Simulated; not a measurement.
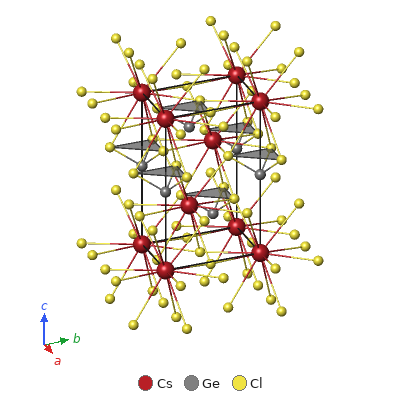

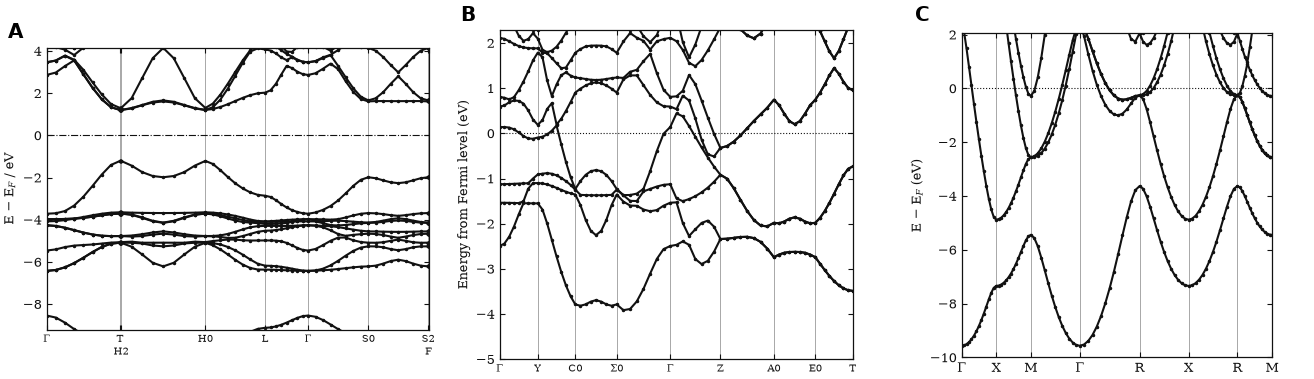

The first picture shows a structure, the second three computed band structures of different materials (energies from the Fermi level, put mid-gap where there is a gap). The structure was calculated with DFT, r2SCAN, all-electron PAW with datasets made for the crystal, scalar-relativistic, no spin polarisation.

Q: Which plot belongs to the structure shown?

A: A. The structure is CsGeCl₃, space group R3m, 5 atoms in the cell, and the calculation gives a gap of 2.4 eV. The others: B is CaSn, space group Cmcm (No. 63), 4 atoms in the cell (PBEsol, metal); C is MgTl, space group Pm-3m (No. 221), 2 atoms in the cell (PBE, metal).

Time and hardware: 3 timed runs behind this (inputs of 2 to 5 atoms) needed 23 to 67 s of wall time each, on 1 to 2 threads (processor not recorded). The program was a development build.
